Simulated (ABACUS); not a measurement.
## SnS: band-structure run (part 1 of 2)

System: SnS (Cmcm, 4 atoms in the cell).
Method: Kohn-Sham DFT of a periodic cell, PBE, PseudoDojo NC SR 0.4.1 PBE standard, no spin polarisation (ABACUS 3.10.1).

The structure derives from an entry of the Crystallography Open Database. It belongs to a series of runs on one base structure; here: bands on the converged density.

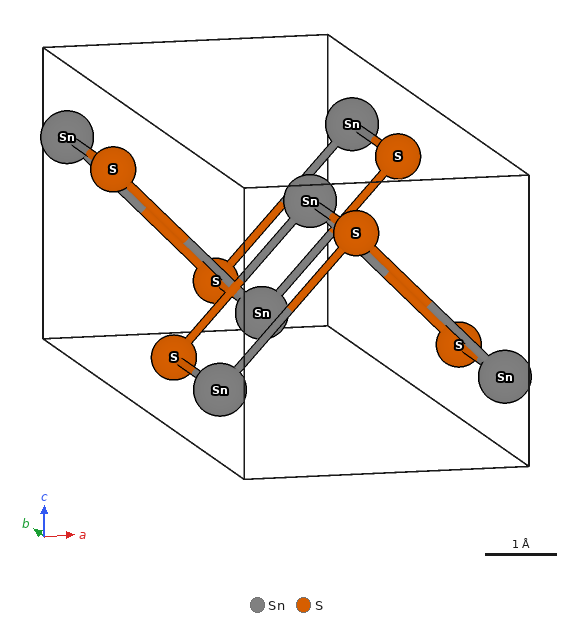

Fig. 1: The structure (ball-and-stick view of the cell 2 times as large as that of the calculation, set on its symmetry axes, seen slightly off an axis).

### The input
```
INPUT_PARAMETERS
suffix              SnS
calculation         nscf
basis_type          lcao
pseudo_dir          ./
orbital_dir         ./
symmetry            -1
dft_functional      pbe
ecutwfc             100.0
pseudo_rcut         10
nspin               1
nbands              26
ks_solver           scalapack_gvx
smearing_method     fd
smearing_sigma      0.00367493
scf_thr             1e-07
scf_nmax            100
mixing_type         broyden
mixing_beta         0.7
init_chg            file
out_band            1
```

### File STRU
```
ATOMIC_SPECIES
Sn 118.7100 Sn.upf
S 32.0600 S.upf

NUMERICAL_ORBITAL
Sn_confined-atom_8au_1s1p1d.orb
S_confined-atom_7au_1s1p.orb

LATTICE_CONSTANT
1.8897261246

LATTICE_VECTORS
2.0740000000 -5.7400000000 0.0000000000
2.0740000000 5.7400000000 0.0000000000
0.0000000000 0.0000000000 4.1770000000

ATOMIC_POSITIONS
Direct

Sn
0.0
2
0.1200000000 0.8800000000 0.7500000000 1 1 1
0.8800000000 0.1200000000 0.2500000000 1 1 1

S
0.0
2
0.3490000000 0.6510000000 0.7500000000 1 1 1
0.6510000000 0.3490000000 0.2500000000 1 1 1
```

### File KPT
```
K_POINTS
14
Line
0.00000000 0.00000000 0.00000000 10 // G
0.28263877 0.28263877 0.00000000 10 // X
0.00000000 0.50000000 0.00000000 10 // S
0.00000000 0.50000000 0.50000000 10 // R
0.28263877 0.28263877 0.50000000 10 // A
0.00000000 0.00000000 0.50000000 10 // Z
0.00000000 0.00000000 0.00000000 10 // G
-0.50000000 0.50000000 0.00000000 10 // Y
-0.28263877 0.71736123 0.00000000 10 // X1
-0.28263877 0.71736123 0.50000000 10 // A1
-0.50000000 0.50000000 0.50000000 10 // T
-0.50000000 0.50000000 0.00000000 1 // Y
0.00000000 0.00000000 0.50000000 10 // Z
-0.50000000 0.50000000 0.50000000 1 // T
```

Run on 4 threads of Intel Xeon (Sapphire Rapids), 16 GiB of memory available, shared host.

Command:
```bash
OMP_NUM_THREADS=1 mpirun -np 4 abacus > log
```

### Output
```
ABACUS v3.10.1

               Atomic-orbital Based Ab-initio Computation at UStc

 ------------------------------------------------------------------------------------

 READING GENERAL INFORMATION
                           global_out_dir = OUT.SnS/
                           global_in_card = INPUT
                               pseudo_dir = ./
                              orbital_dir = ./
                                    DSIZE = 4
                                    GSIZE = 1

 READING UNITCELL INFORMATION
                                    ntype = 2
                  lattice constant (Bohr) = 1.88973
              lattice constant (Angstrom) = 1

 READING ATOM TYPE 1
                               atom label = Sn
                      L=0, number of zeta = 1
                      L=1, number of zeta = 1
                      L=2, number of zeta = 1
             number of atom for this type = 2

 READING ATOM TYPE 2
                               atom label = S
                      L=0, number of zeta = 1
                      L=1, number of zeta = 1
             number of atom for this type = 2

                        TOTAL ATOM NUMBER = 4
DIRECT COORDINATES
    atom                   x                   y                   z     mag                  vx                  vy                  vz
taud_Sn1            0.1200000000        0.8800000000        0.7500000000  0.0000        0.0000000000        0.0000000000        0.0000000000
taud_Sn2            0.8800000000        0.1200000000        0.2500000000  0.0000        0.0000000000        0.0000000000        0.0000000000
taud_S1            0.3490000000        0.6510000000        0.7500000000  0.0000        0.0000000000        0.0000000000        0.0000000000
taud_S2            0.6510000000        0.3490000000        0.2500000000  0.0000        0.0000000000        0.0000000000        0.0000000000

                          Volume (Bohr^3) = 671.138
                             Volume (A^3) = 99.4522

 Lattice vectors: (Cartesian coordinate: in unit of a_0)
               +2.074               -5.74                  +0
               +2.074               +5.74                  +0
                   +0                  +0              +4.177
 Reciprocal vectors: (Cartesian coordinate: in unit of 2 pi/a_0)
             +0.24108           -0.087108                  +0
             +0.24108           +0.087108                  -0
                   -0                  -0           +0.239406
 The esolver type has been set to : ksdft_lcao

                PAO radial cut off (Bohr) = 10

 Read in pseudopotential file is Sn.upf
                     pseudopotential type = NC
          exchange-correlation functional = PBE
                 nonlocal core correction = 1
                        valence electrons = 14
                                     lmax = 2
                           number of zeta = 3
                     number of projectors = 6
                           L of projector = 0
                           L of projector = 0
                           L of projector = 1
                           L of projector = 1
                           L of projector = 2
                           L of projector = 2
                PAO radial cut off (Bohr) = 10

 Read in pseudopotential file is S.upf
                     pseudopotential type = NC
          exchange-correlation functional = PBE
                 nonlocal core correction = 1
                        valence electrons = 6
                                     lmax = 2
                           number of zeta = 2
                     number of projectors = 6
                           L of projector = 0
                           L of projector = 0
                           L of projector = 1
                           L of projector = 1
                           L of projector = 2
                           L of projector = 2
     initial pseudo atomic orbital number = 26

 SETUP THE ELECTRONS NUMBER
            electron number of element Sn = 14
      total electron number of element Sn = 28
             electron number of element S = 6
       total electron number of element S = 12
            AUTOSET number of electrons:  = 40
                           occupied bands = 20
                                   NLOCAL = 26
                                   NBANDS = 26
                                   NBANDS = 26
                                   NLOCAL = 26

%%%%%%%%%%%%%%%%%%%%%%%%%%%%%%%%%%%%%%%%%%%%%%%%%%%%%%%%%%%%%%%%%%%%%%%%%%%%%%%%%%%%%%%%%%%%%%%%%%%%%%%%%%
 Warning: the number of valence electrons in pseudopotential > 4 for Sn: [Kr] 4d10 5s2 5p2
 Pseudopotentials with additional electrons can yield (more) accurate outcomes, but may be less efficient.
 If you're confident that your chosen pseudopotential is appropriate, you can safely ignore this warning.
%%%%%%%%%%%%%%%%%%%%%%%%%%%%%%%%%%%%%%%%%%%%%%%%%%%%%%%%%%%%%%%%%%%%%%%%%%%%%%%%%%%%%%%%%%%%%%%%%%%%%%%%%%

 SETUP THE PLANE WAVE BASIS
 energy cutoff for charge/potential (unit:Ry) = 400
            fft grid for charge/potential = [ 75, 75, 54 ]
                        fft grid division = [ 5, 5, 2 ]
        big fft grid for charge/potential = [ 15, 15, 27 ]
                                     nbxx = 1575
                                     nrxx = 78750

 SETUP PLANE WAVES FOR CHARGE/POTENTIAL
                    number of plane waves = 90651
                         number of sticks = 2693

 PARALLEL PW FOR CHARGE/POTENTIAL
     PROC   COLUMNS(POT)             PW
        1            673          22663
        2            674          22664
        3            673          22663
        4            673          22661
 --------------- sum -------------------
        4           2693          90651
                            number of |g| = 8218
                                  max |g| = 36.1794
                                  min |g| = 0.0303512

----------- Double Check Mixing Parameters Begin ------------
mixing_type: broyden
mixing_beta: 0.7
mixing_gg0: 1
mixing_gg0_min: 0.1
mixing_ndim: 8
----------- Double Check Mixing Parameters End ------------

 SETUP K-POINTS
                                    nspin = 1
                                   nkstot = 122
K-POINTS DIRECT COORDINATES
 KPOINTS    DIRECT_X    DIRECT_Y    DIRECT_Z  WEIGHT
       1  0.00000000  0.00000000  0.00000000  1.0000
       2  0.02826388  0.02826388  0.00000000  1.0000
       3  0.05652775  0.05652775  0.00000000  1.0000
       4  0.08479163  0.08479163  0.00000000  1.0000
       5  0.11305551  0.11305551  0.00000000  1.0000
       6  0.14131938  0.14131938  0.00000000  1.0000
       7  0.16958326  0.16958326  0.00000000  1.0000
       8  0.19784714  0.19784714  0.00000000  1.0000
       9  0.22611102  0.22611102  0.00000000  1.0000
      10  0.25437489  0.25437489  0.00000000  1.0000
      11  0.28263877  0.28263877  0.00000000  1.0000
      12  0.25437489  0.30437489  0.00000000  1.0000
      13  0.22611102  0.32611102  0.00000000  1.0000
      14  0.19784714  0.34784714  0.00000000  1.0000
      15  0.16958326  0.36958326  0.00000000  1.0000
      16  0.14131938  0.39131938  0.00000000  1.0000
      17  0.11305551  0.41305551  0.00000000  1.0000
      18  0.08479163  0.43479163  0.00000000  1.0000
      19  0.05652775  0.45652775  0.00000000  1.0000
      20  0.02826388  0.47826388  0.00000000  1.0000
      21  0.00000000  0.50000000  0.00000000  1.0000
      22  0.00000000  0.50000000  0.05000000  1.0000
      23  0.00000000  0.50000000  0.10000000  1.0000
      24  0.00000000  0.50000000  0.15000000  1.0000
      25  0.00000000  0.50000000  0.20000000  1.0000
      26  0.00000000  0.50000000  0.25000000  1.0000
      27  0.00000000  0.50000000  0.30000000  1.0000
      28  0.00000000  0.50000000  0.35000000  1.0000
      29  0.00000000  0.50000000  0.40000000  1.0000
      30  0.00000000  0.50000000  0.45000000  1.0000
[... 92 further k points ...]

           k-point number in this process = 122
       minimum distributed K point number = 122

[... K-POINTS CARTESIAN COORDINATES: 122 rows ...]

[... K-POINTS DIRECT COORDINATES: 122 rows ...]

 SETUP PLANE WAVES FOR WAVE FUNCTIONS
     energy cutoff for wavefunc (unit:Ry) = 100
              fft grid for wave functions = [ 75, 75, 54 ]
                    number of plane waves = 13503
                         number of sticks = 761

 PARALLEL PW FOR WAVE FUNCTIONS
     PROC   COLUMNS(POT)             PW
        1            190           3376
        2            190           3376
        3            190           3376
        4            191           3375
 --------------- sum -------------------
        4            761          13503

 SET NONLOCAL PSEUDOPOTENTIAL PROJECTORS
 SET NONLOCAL PSEUDOPOTENTIAL PROJECTORS
 max number of nonlocal projetors among all species is 6

 -------------------------------------------
 NONSELF-CONSISTENT
 -------------------------------------------

 SETUP SEARCHING RADIUS FOR PROGRAM TO SEARCH ADJACENT ATOMS
                  longest orb rcut (Bohr) = 8
   longest nonlocal projector rcut (Bohr) = 2.66
                     search radius (Bohr) = 21.3
              searching radius is (Bohr)) = 21.3
         searching radius unit is (Bohr)) = 1.89
                         PeriodicBoundary = 1
                        Radius(unit:lat0) = 11.3
                                   glayer = [ 4, 4, 4 ]
                             glayer_minus = [ 3, 3, 3 ]

Find the coordinate range of the input atom(unit:lat0).
                                  min_tau = [ -10.4, -38.8, -11.5 ]
                                  max_tau = [ 14.5, 38.8, 15.7 ]
                                BoxNumber = [ 7, 7, 7 ]
```
